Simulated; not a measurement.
Read the following structure.

```
CELL_PARAMETERS angstrom
4.40317 -4.40317 4.40317
-4.40317 4.40317 4.40317
-4.40317 -4.40317 -4.40317
ATOMIC_POSITIONS crystal
Al 0.36062 0.71394 0.41008
Al 0.60936 0.70812 0.15528
Al 0.86067 0.70144 0.90764
Al 0.11014 0.96121 0.41108
Al 0.35938 0.96079 0.16121
Al 0.10847 0.70830 0.66014
Al 0.86275 0.21271 0.41241
Al 0.58723 0.95635 0.90610
Al 0.84832 0.95013 0.64028
Al 0.16456 0.25818 0.21382
Al 0.62453 0.46803 0.42000
Al 0.35936 0.21169 0.91472
Al 0.85941 0.45934 0.16071
Al 0.60850 0.20504 0.65949
Al 0.11072 0.45541 0.90880
Al 0.36875 0.46626 0.67124
N 0.35800 0.95919 0.40946
N 0.61191 0.96136 0.16200
N 0.77313 0.88993 0.83280
N 0.11867 0.21947 0.42720
N 0.38630 0.22370 0.17605
N 0.10752 0.95908 0.66159
N 0.86568 0.46199 0.41205
N 0.60784 0.21068 0.91098
N 0.85915 0.20694 0.65974
N 0.11088 0.46150 0.16151
N 0.60177 0.70243 0.39611
N 0.36117 0.45938 0.91225
N 0.86064 0.70978 0.16017
N 0.60957 0.45046 0.65878
N 0.11303 0.70294 0.90832
N 0.35109 0.70498 0.65345
O 0.00000 0.00000 0.00000
```

Q: Say what kind of structure these coordinates give.

A: The formula is Al16N16O. Space group: P1, with no symmetry beyond the lattice. One cell contains 16 Al, 16 N, 1 O, 33 atoms in all.

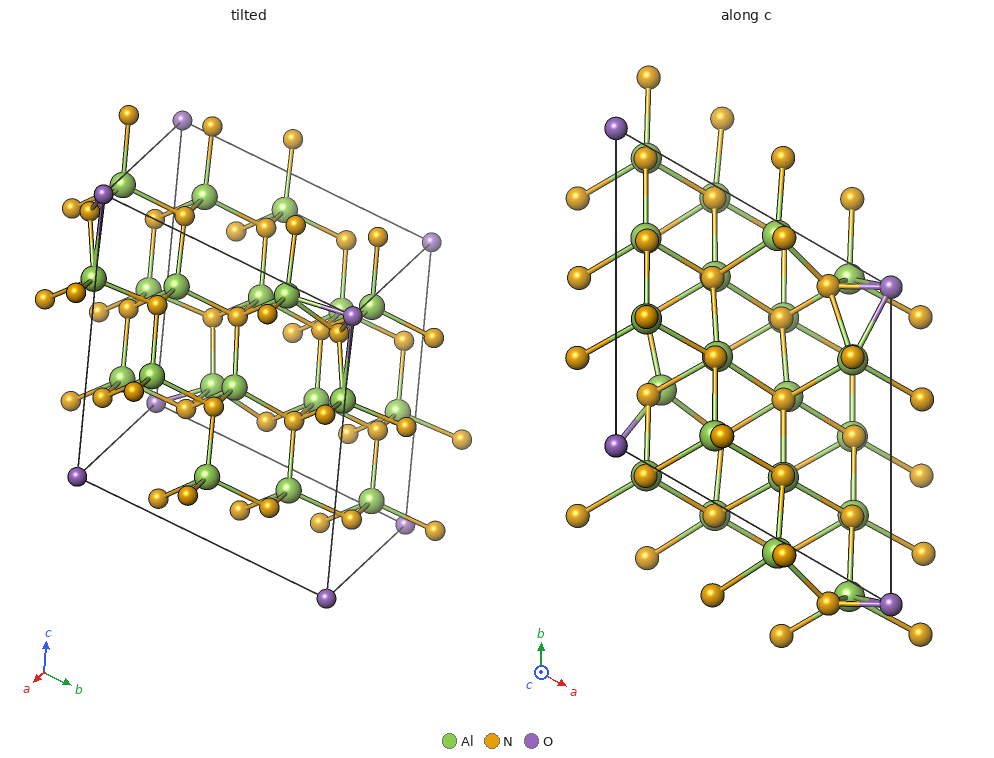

The crystal in a ball-and-stick representation, seen slightly off an axis and along the c axis. The wireframe shows the simulation cell. Some neighbours outside the box are added. Colours: aluminium green, nitrogen orange, oxygen purple.

Provenance: a structure listed in the Materials Project, repeated into a supercell with a point defect put in. The atoms were relaxed in a fixed cell with DFT PBE, scalar-relativistic, plane waves, PAW.

The PBE relaxation behind this (33 atoms in its input) took 82 s (wall time) on 4 threads of virtual AMD Turin (Zen 5), with a peak memory of 0.98 GiB. The command was `dft run input.yaml --threads 4 --pin off --max-ram 10240MiB --backend cpu --events-out ev --progress --plain --runs-dir out`. The host was shared, so the time is rough. The program was a development build.
